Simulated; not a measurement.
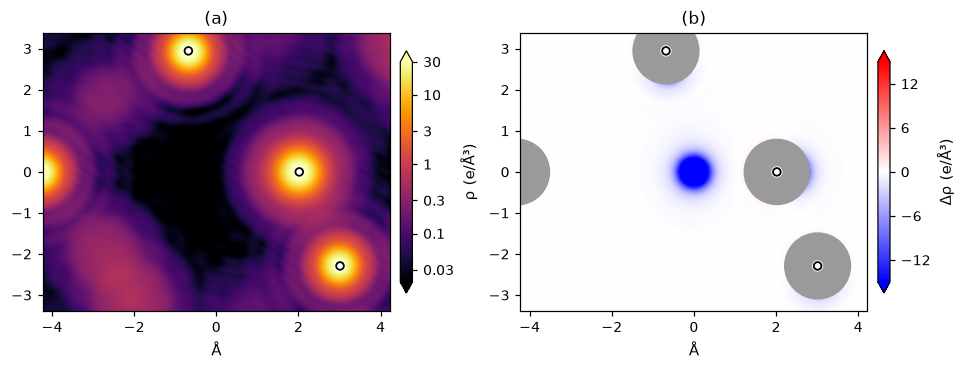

A point defect in ZnSe2, in a 48-site supercell (relaxed): (a) valence pseudo-density and (b) its difference from the perfect crystal, on a plane through the defect site (centre) and two of its neighbours; periodic copies of the defect may show near the edges. Circles mark nuclei; grey discs cover the cores in (b).

Host space group Pa-3; k mesh 1×1×1 (Γ alone, too coarse to place levels well against the band edges), Gaussian smearing of 0.05 eV; spin-polarised. The host cell comes from a database of computed structures, not from a measurement. The defect started at one place with small seeded moments; other sites and spin states weren't tried.

The calculation used DFT PBE, scalar-relativistic, plane waves, PAW.

Which defect is it: a zinc vacancy, interstitial H or a selenium vacancy?

A selenium vacancy: the site holds no atom, and the density that its bonds or shells gave is missing. Counted by group (filled d shells left out), the cell holds 6 valence electrons fewer than the perfect one, and no moment.

Run times: 59 s (neutral defect) and 3.9 s (perfect supercell), on 8 threads of Intel(R) Xeon(R) 6975P-C (Granite Rapids) (shared host).
